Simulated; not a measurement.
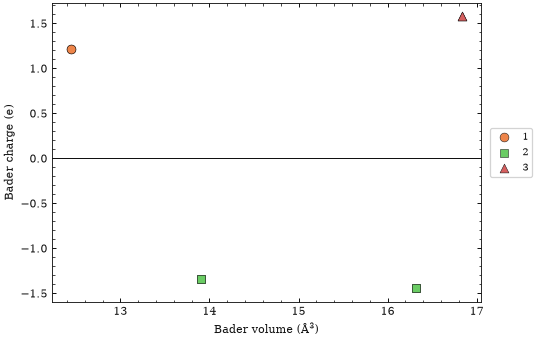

Bader charges of the atoms (positive: electrons lost), against the volumes of their basins.

Calculation on SrNiO2, space group Cmcm, 8 atoms in the cell.

Computed with an electronic-structure code: DFT with r2SCAN, PAW plane waves, Ueff = 6.76 eV on Ni d, spin-polarised, 5×5×5 k mesh, 500 eV cutoff, Fermi-Dirac smearing of 0.1 eV.

**Which number is which element?**

1 is Ni; 2 is O; 3 is Sr. The Bader charges are Sr +1.58 e, Ni +1.22 e and O from −1.45 to −1.35 e.

The atoms aren't at rest in this cell (largest force 0.5 eV/Å), so the relaxed material can differ.

Cost: the run behind this (8 atoms in its input) needed 2.5 min of wall time on one thread (processor not recorded). The program was a development build.
